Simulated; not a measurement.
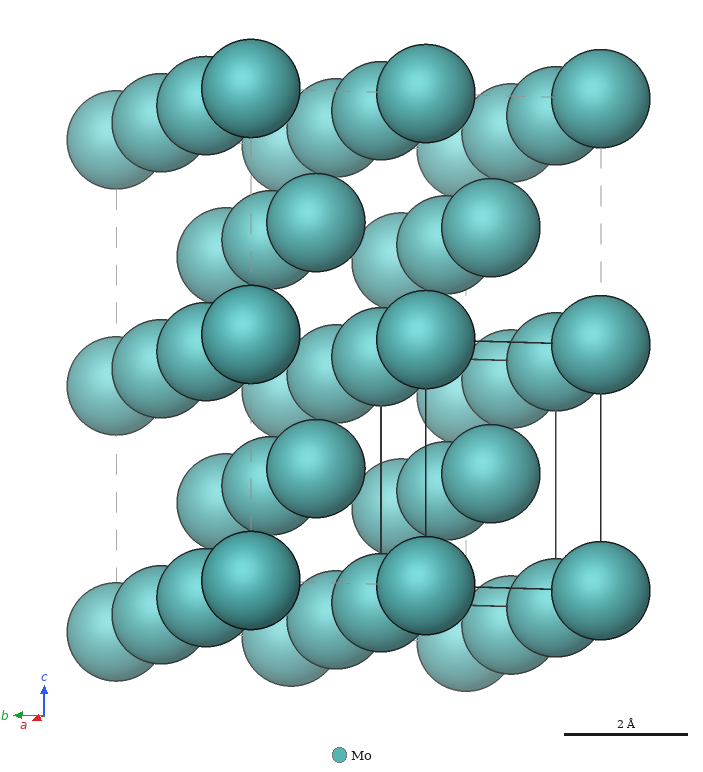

We look at a spheres-only model of the crystal from a general direction. The conventional unit cell (solid box) is repeated to 3×2×2 cells.

Mo, space group Immm (No. 71), a = 2.74 Å, b = 2.96 Å, c = 4.03 Å, α = 90.00°, β = 90.00°, γ = 90.00°.

Setup: unnamed code, DFT LDA, scalar-relativistic, plane waves, PAW; a cutoff energy of 420 eV, k-points about 0.14 Å⁻¹ apart, Gaussian smearing of 0.15 eV, no spin polarisation.

### What does the calculation say: metal or gapped?

No gap: in this calculation bands cross the Fermi level.

### Give the pressure and its sign.

The computed pressure is -15.3 GPa (stretched: it would shrink). The stress isn't hydrostatic: its largest component is 16.0 GPa in size.

Its origin is a structure as deposited in the Crystallography Open Database. The cell was then strained or its atoms displaced on purpose. A calculation with the program used it as input.

At this level of theory the cell isn't at rest (stretched, at -15 GPa), so its distances can differ from those at equilibrium, the more so the softer the solid.

Run time: the LDA single point behind this took 6.7 s on one thread (processor not recorded). The program was a development build.
